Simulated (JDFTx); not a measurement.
# TaN: 7 runs along one coordinate

System: TaN (P-6m2, 2 atoms in the cell).
Method: Kohn-Sham DFT of a periodic cell, PBE, PseudoDojo-SR-PBE-0.5-standard, no spin polarisation (JDFTx 1.7.0 (patched build)).

The 7 runs differ only in the geometry, by an even scaling of the cell at fixed fractional positions. The structure derives from an entry of the Crystallography Open Database.

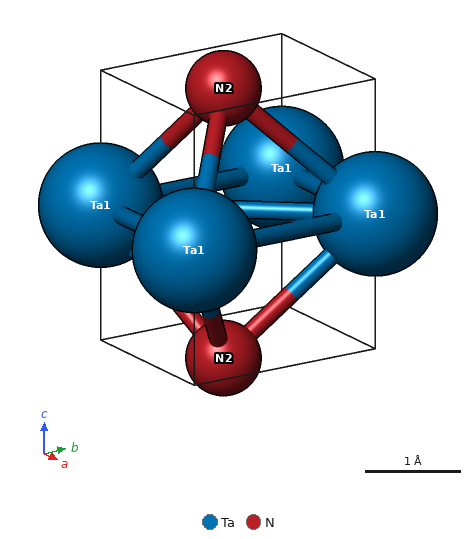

Figure 1. The structure of run 4 (ball-and-stick view of the cell of the calculation, seen slightly off an axis; atoms are numbered from 1 in the order of the input).

**Input of run 4**
```
lattice \
    5.5520153542    -2.7760076771     0.0000000000 \
    0.0000000000     4.8081863389     0.0000000000 \
    0.0000000000     0.0000000000     5.4480804173
coords-type Lattice
ion Ta     0.0000000000     0.0000000000     0.5000000000 1
ion N      0.6666666667     0.3333333333     0.0000000000 1

ion-species pseudo/Ta.upf
ion-species pseudo/N.upf
elec-cutoff 42
elec-ex-corr gga-PBE
kpoint-folding 10 10 9
elec-smearing Fermi 0.0018374661
elec-n-bands 15
electronic-SCF nIterations 100 energyDiffThreshold 1e-08
electronic-minimize nIterations 30 energyDiffThreshold 1e-7
forces-output-coords Cartesian

dump-name run.$VAR
dump End Ecomponents EigStats BandEigs Kpoints Forces Stress
```

Command:
```bash
jdftx -c 1 -i TaN.in -o TaN.out
```

Run 5 differs from it as follows:
```diff
-    5.5520153542    -2.7760076771     0.0000000000 \
-    0.0000000000     4.8081863389     0.0000000000 \
-    0.0000000000     0.0000000000     5.4480804173
+    5.5887847393    -2.7943923696     0.0000000000 \
+    0.0000000000     4.8400295605     0.0000000000 \
+    0.0000000000     0.0000000000     5.4841614716
```

**Results, with one run withheld**

| run | volume per atom (Å³) | free energy per atom, from the lowest run given (meV) | pressure (GPa) |
| --- | --- | --- | --- |
| 1 | 10.129 | 66.25 | 29.63 |
| 2 | 10.345 | 32.73 | 20.36 |
| 3 | 10.560 | 11.04 | 12.02 |
| 4 | 10.776 | 0.00 | 4.51 |
| 5 | 10.991 | ? | ? |
| 6 | 11.207 | 5.72 | −8.33 |
| 7 | 11.422 | 20.66 | −13.80 |

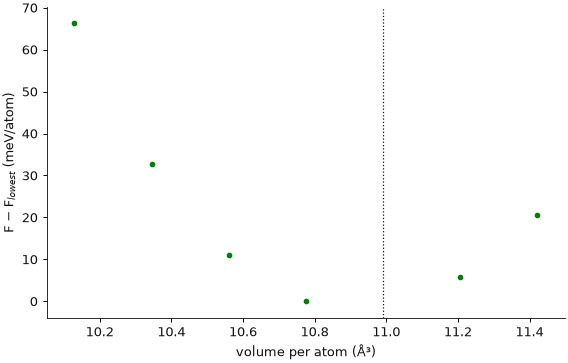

Figure 2. Free energy per atom of the runs given; the dotted line marks run 5.

What should run 5 give?

A cubic polynomial in V^(−2/3) (the Birch–Murnaghan form), fitted to the 6 runs given, misses them by at most 0.03 meV per atom. With x = V^(−2/3) − 0.20564 Å⁻², it reads F = 1.7573 + 3066 x + 6.2811e+05 x² + 3.2006e+05 x³ (meV per atom). At run 5 it gives −1.48 meV per atom, and the run itself gives −1.45. The slope of the fit gives a pressure −dF/dV of −2.22 GPa there, and the run prints −2.24 GPa. The fit has its minimum at 10.918 Å³ per atom, where V d²F/dV² gives 337 GPa. Cell shape and fractional positions are held, so this is the stiffness under even scaling; the relaxed bulk modulus wasn't computed.

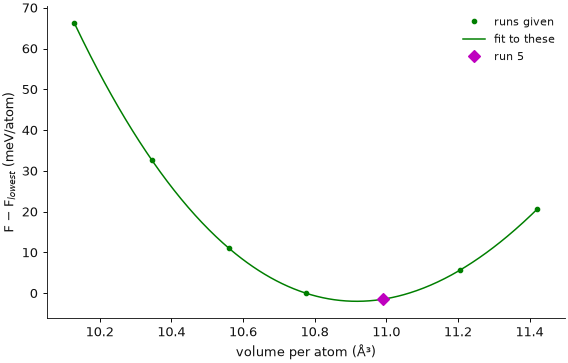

Figure 3. The fit and the withheld run.

**Some lines of the output (run 5)**
```
[...]
unit cell volume = 148.346
     Etot =      -69.1301281397058744
        F =      -69.1301401098531585
	HOMO-LUMO gap: +0.010543
	Optical gap  : +0.034671 at state 9 ( [ +0.000000 +0.100000 +0.444444 ] spin 0 )
```

Notes: Spin–orbit coupling is left out, which matters for Ta.

Time and hardware: 7 timed runs behind this (PBE equation of state; inputs of 2 atoms) took 45 to 79 s of wall time each (median 66 s), on one thread of Arm Neoverse V1. The hosts were shared, so the times are rough.
